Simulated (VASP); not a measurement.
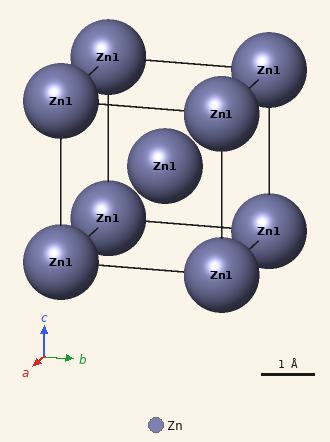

The structure as given in the input (spheres-only view of the cell 2 times as large as that of the calculation, set on its symmetry axes, seen slightly off an axis; atoms are numbered from 1 in the order of the input).

# Single-point calculation at one volume of an equation of state of Zn

- system: Zn (Im-3m, 1 atom in the cell)
- method: Kohn-Sham DFT of a periodic cell, LDA, VASP PAW LDA potentials, recommended, no spin polarisation (VASP 6.6.1)

The structure derives from a Materials Project entry. Its volume is 1.03 times that of the source entry. It belongs to a series of runs on one base structure; here: grid = ENCUT=460 k=11x11x11 ISMEAR=-1 SIGMA=0.15 PREC=Accurate EDIFF=0.01 LREAL=False ADDGRID=False LASPH=True; volume scaled by 1.03.

### INCAR
```
PREC = Accurate
ENCUT = 460
EDIFF = 0.01
ISMEAR = -1
SIGMA = 0.15
LREAL = F
LASPH = T
NELM = 100
ALGO = Normal
ISIF = 2
LWAVE = F
LCHARG = F
ADDGRID = F
```

### KPOINTS
```
regular mesh
0
Gamma
  11 11 11
```

### POSCAR
```
Zn
1.0
   -1.5845730302      1.5845730302      1.5845730302
    1.5845730302     -1.5845730302      1.5845730302
    1.5845730302      1.5845730302     -1.5845730302
Zn
1
Direct
    0.0000000000      0.0000000000      0.0000000000
```

Hardware: 1 thread of Intel Xeon (Sapphire Rapids), 64 GiB of memory available, shared host.

Run as:
```bash
cat potpaw_LDA.64/Zn/POTCAR > POTCAR
mpirun -np 1 vasp_std > vasp.out
```

### OSZICAR
```
N       E                     dE             d eps       ncg     rms          rms(c)
DAV:   1     0.339840229020E+02    0.33984E+02   -0.65155E+03  1122   0.175E+03
DAV:   2    -0.109924113170E+01   -0.35083E+02   -0.33791E+02  1142   0.200E+02
DAV:   3    -0.182115910639E+01   -0.72192E+00   -0.72134E+00  1312   0.318E+01
DAV:   4    -0.182295747802E+01   -0.17984E-02   -0.17983E-02  1134   0.154E+00
DAV:   5    -0.182296291519E+01   -0.54372E-05   -0.54363E-05   768   0.755E-02    0.254E+00
DAV:   6    -0.172607359349E+01    0.96889E-01   -0.57459E-01  1244   0.167E+01    0.198E+00
DAV:   7    -0.171839317000E+01    0.76804E-02   -0.11906E-02   636   0.244E+00
   1 F= -.17183932E+01 E0= -.17055131E+01  d E =-.257602E-01
```

### Parts of OUTCAR
```
PREC = Accurate
   ENCUT = 460
   EDIFF = 0.01
   ISMEAR = -1
   LREAL = F
   LASPH = T
   NELM = 100
   ISIF = 2

 Found     56 irreducible k-points:

 Following reciprocal coordinates:
            Coordinates               Weight
  0.000000  0.000000  0.000000      1.000000
  0.090909  0.000000  0.000000     12.000000
  0.181818  0.000000  0.000000     12.000000
  0.272727  0.000000  0.000000     12.000000
  0.363636  0.000000  0.000000     12.000000
  0.454545  0.000000  0.000000     12.000000
   k-points           NKPTS =     56   k-points in BZ     NKDIM =     56   number of bands    NBANDS=     10
   number of dos      NEDOS =    301   number of ions     NIONS =      1
   total plane-waves  NPLWV =   8000
   dimension x,y,z NGX =    20 NGY =   20 NGZ =   20
   dimension x,y,z NGXF=    40 NGYF=   40 NGZF=   40
   ions per type =               1
   NGX,Y,Z   is equivalent  to a cutoff of  12.11, 12.11, 12.11 a.u.
   NGXF,Y,Z  is equivalent  to a cutoff of  24.23, 24.23, 24.23 a.u.
 SYSTEM =  unknown system
   PREC   = accura    normal or accurate (medium, high low for compatibility)
   ISTART =      0    job   : 0-new  1-cont  2-samecut
   ICHARG =      2    charge: 1-file 2-atom 10-const
   ISPIN  =      1    spin polarized calculation?
   LNONCOLLINEAR =      F non collinear calculations
   LSORBIT =      F    spin-orbit coupling
   LASPH  =      T    aspherical Exc in radial PAW
   ENCUT  =  460.0 eV  33.81 Ry    5.81 a.u.   4.80  4.80  4.80*2*pi/ulx,y,z
   NELM   =    100;   NELMIN=  2; NELMDL= -5     # of ELM steps
   EDIFF  = 0.1E-01   stopping-criterion for ELM
   LREAL  =      F    real-space projection
   EDIFFG = 0.1E+00   stopping-criterion for IOM
   NSW    =      0    number of steps for IOM
   IBRION =     -1    ionic relax: 0-MD 1-quasi-New 2-CG
   NFREE  =      0    steps in history (QN), initial steepest desc. (CG)
   ISIF   =      2    stress and relaxation
   ISYM   =      2    0-nonsym 1-usesym 2-fastsym
   POTIM  = 0.5000    time-step for ionic-motion
   TEBEG  =    0.0;   TEEND  =   0.0 temperature during run
   PSTRESS=    0.0 pullay stress
   NELECT =      12.0000    total number of electrons
   NUPDOWN=      -1.0000    fix difference up-down
   EMIN   =  10.00;   EMAX   =-10.00  energy-range for DOS
   EFERMI =   0.00;   METHOD = LEGACY
   ISMEAR =    -1;   SIGMA  =   0.15  broadening in eV -4-tet -1-fermi 0-gaus
   EFERMI_NEDOS =   21; number of points for ismear=-14 and -15
   IALGO  =     38    algorithm
   IMIX   =      4    mixing-type and parameters
     AMIX     =   0.40;   BMIX     =  1.00
     AMIX_MAG =   1.60;   BMIX_MAG =  1.00
  volume/ion in A,a.u.               =      15.91       107.40
  Fermi-wavevector in a.u.,A,eV,Ry     =   1.490057  2.815800 30.208620  2.220271
  Thomas-Fermi vector in A             =   2.602887
   LORBIT       =      0    0 simple, 1 ext, 2 COOP (PROOUT), +10 PAW based schemes
   GGA     = CA    functional components
   LHFCALC =     F    Hartree Fock is set to
   AEXX    =    0.0000 exact exchange contribution
   IVDW    =     0    specifies the selected vdW correction
   LEPSILON=     F    determine dielectric tensor
   LRPA    =     F    only Hartree local field effects (RPA)
 non-spin polarized calculation
  energy-cutoff  :      460.00
  volume of cell :       15.91
 maximum number of plane-waves:       370
   NGX =  9   NGY =  9   NGZ =  9

 number of electron      12.0000001 magnetization

 Free energy of the ion-electron system (eV)
  ---------------------------------------------------
  ext. energy  EPLUGINS =         0.00000000
  ---------------------------------------------------
  free energy    TOTEN  =        -1.71839317 eV

  energy without entropy =       -1.69263294  energy(sigma->0) =       -1.70551305

 E-fermi :   2.5789     XC(G=0): -11.6290     alpha+bet : -7.1181

 val. band max:        2.5085775959   @ k =   0.4545   0.0000   0.0000
 cond. band min:       2.7237938344   @ k =  -0.4545   0.4545   0.0909
 fundamental gap:      0.2152162385
 Fermi energy:         2.5789356797

 k-point     1 :       0.0000    0.0000    0.0000
  band No.  band energies     occupation
      1      -7.4516      2.00000
      2      -5.0254      2.00000
      3      -5.0254      2.00000
      4      -5.0254      2.00000
      5      -4.5483      2.00000
      6      -4.5483      2.00000
      7      20.9106      0.00000
      8      20.9106      0.00000
      9      20.9106      0.00000
     10      23.2306      0.00000

 k-point     2 :       0.0909    0.0000    0.0000
  band No.  band energies     occupation
      1      -7.1977      2.00000
      2      -5.0479      2.00000
      3      -5.0190      2.00000
      4      -4.9676      2.00000
      5      -4.5689      2.00000
      6      -4.5469      2.00000
      7      18.0651      0.00000
      8      19.4422      0.00000
      9      20.0129      0.00000
     10      21.6508      0.00000

 k-point     3 :       0.1818    0.0000    0.0000
  band No.  band energies     occupation
      1      -6.4812      2.00000
      2      -5.1083      2.00000
      3      -4.9730      2.00000
      4      -4.8087      2.00000
      5      -4.6045      2.00000
      6      -4.5425      2.00000
      7      13.6489      0.00000
      8      17.3412      0.00000
      9      18.2798      0.00000
     10      20.0885      0.00000

 k-point     4 :       0.2727    0.0000    0.0000
  band No.  band energies     occupation
      1      -5.7179      2.00000
      2      -5.1870      2.00000
      3      -4.6180      2.00000
      4      -4.5915      2.00000
      5      -4.5349      2.00000
      6      -4.4908      2.00000
      7       9.4842      0.00000
      8      15.5677      0.00000
      9      16.7638      0.00000
     10      18.9208      0.00000

 k-point     5 :       0.3636    0.0000    0.0000
  band No.  band energies     occupation
      1      -5.5850      2.00000
      2      -5.2589      2.00000
      3      -4.5959      2.00000
      4      -4.5261      2.00000
      5      -4.3814      2.00000
      6      -2.8951      2.00000
      7       5.7317      0.00000
      8      14.2993      0.00000
      9      15.6991      0.00000
     10      18.1611      0.00000

 k-point     6 :       0.4545    0.0000    0.0000
  band No.  band energies     occupation
      1      -5.6134      2.00000
      2      -5.3015      2.00000
      3      -4.5775      2.00000
      4      -4.5200      2.00000
      5      -4.2512      2.00000
      6      -0.6751      2.00000
      7       2.5086      1.23032
      8      13.6358      0.00000
      9      15.1535      0.00000
     10      17.7878      0.00000

 [... further k-points ...]

------------------------ aborting loop because EDIFF is reached ----------------------------------------

  FORCE on cell =-STRESS in cart. coord.  units (eV):
  Direction    XX          YY          ZZ          XY          YZ          ZX
  --------------------------------------------------------------------------------------
  -------------------------------------------------------------------------------------
  Total       -0.0803405     -0.0803405     -0.0803405      0.0000000      0.0000000     -0.0000000
  in kB       -8.0881357     -8.0881357     -8.0881357      0.0000000      0.0000000     -0.0000000
  external PRESSURE =      -8.0881357 kB  Pullay stress =       0.0000000 kB

 VOLUME and BASIS-vectors are now :
 -----------------------------------------------------------------------------
  energy-cutoff  :      460.00
  volume of cell :       15.91
      direct lattice vectors                 reciprocal lattice vectors
    -1.584573030  1.584573030  1.584573030     0.000000000  0.315542415  0.315542415
     1.584573030 -1.584573030  1.584573030     0.315542415  0.000000000  0.315542415
     1.584573030  1.584573030 -1.584573030     0.315542415  0.315542415  0.000000000

 POSITION                                       TOTAL-FORCE (eV/Angst)
 -----------------------------------------------------------------------------------
      0.00000      0.00000      0.00000         0.000000     -0.000000      0.000000
 -----------------------------------------------------------------------------------
    total drift:                                0.000000     -0.000000      0.000000

  FREE ENERGIE OF THE ION-ELECTRON SYSTEM (eV)
  ---------------------------------------------------
  free  energy   TOTEN  =        -1.7183931700 eV

  energy  without entropy=       -1.6926329376  energy(sigma->0) =       -1.70551305
```

### CONTCAR
```
Zn
   1.00000000000000
    -1.5845730302000001    1.5845730302000001    1.5845730302000001
     1.5845730302000001   -1.5845730302000001    1.5845730302000001
     1.5845730302000001    1.5845730302000001   -1.5845730302000001
  Zn
     1
Direct
     0.0000000000000000    0.0000000000000000    0.0000000000000000

  0.00000000E+00  0.00000000E+00  0.00000000E+00
```

### Summary

- outcome: converged
- space group (tolerance 0.01 Å): Im-3m (229)
- electrons treated: 12
- free energy: −1.7184 eV
- Fermi energy: 2.579 eV
- gap on the k-point mesh: none (metallic)
- pressure: −0.81 GPa
- largest force (length of the vector): under 0.001 eV/Å
- wall time: 2.6 s
- peak memory: 0.12 GiB

### Notes

Settings noted for this run: grid = ENCUT=460 k=11x11x11 ISMEAR=-1 SIGMA=0.15 PREC=Accurate EDIFF=0.01 LREAL=False ADDGRID=False LASPH=True; volume scaled by 1.03. The settings depart from the standard set-up of this series, which can bear on the numbers.
